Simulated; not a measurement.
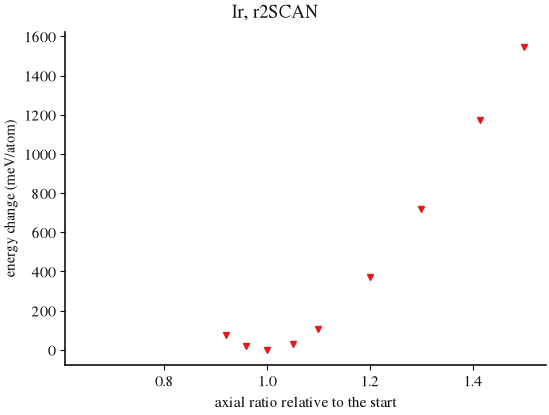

The figure shows the energy change against relative axial ratio for Ir, space group Fm-3m (No. 225).

Starting cell:
```yaml
crystal:
  lattice:
    - [0.00000, 1.91970, 1.91970]
    - [1.91970, 0.00000, 1.91970]
    - [1.91970, 1.91970, 0.00000]
  atoms:
    - { symbol: Ir, position: [0.00000, 0.00000, 0.00000] }
```

How it was computed, with an electronic-structure code: deformation of a crystal at fixed volume, lengths along the axis scaled against those across it, fractional coordinates fixed, by plane-wave density functional theory with PAW datasets, free energies less that of the undisturbed cell; scalar-relativistic. Level: r2SCAN, no spin polarisation.

- wave cutoff: 500 eV
- k mesh: 24×24×24
- occupations: Gaussian
- smearing width: 0.15 eV
- k shift: (0, 0, 0) (mesh steps)
- start: as given
- path: tetragonal
- axis direction: (0, 0, 1) (Cartesian unit vector)

The points at relative axial ratio 0.650, 0.707, 0.780 and 0.850 are left out of the plot. What values does the calculation give there?

```json
{"axial ratio relative to the start": "0.650", "energy change (meV/atom)": "581"}
{"axial ratio relative to the start": "0.707", "energy change (meV/atom)": "711"}
{"axial ratio relative to the start": "0.780", "energy change (meV/atom)": "529"}
{"axial ratio relative to the start": "0.850", "energy change (meV/atom)": "265"}
```

Keep in mind: reference crystal is not relaxed.

Run times: 13 of the runs behind this (r2SCAN single point) needed 8.5 to 22 s of wall time each (median 17 s), on one thread of AMD EPYC 7R43 (Zen 3). Launch command: `dft run input.yaml --threads 1 --pin off --max-ram 2560MiB --backend cpu --events-out ev --progress --plain --runs-dir out`. The hosts were shared, and the program was a development build.
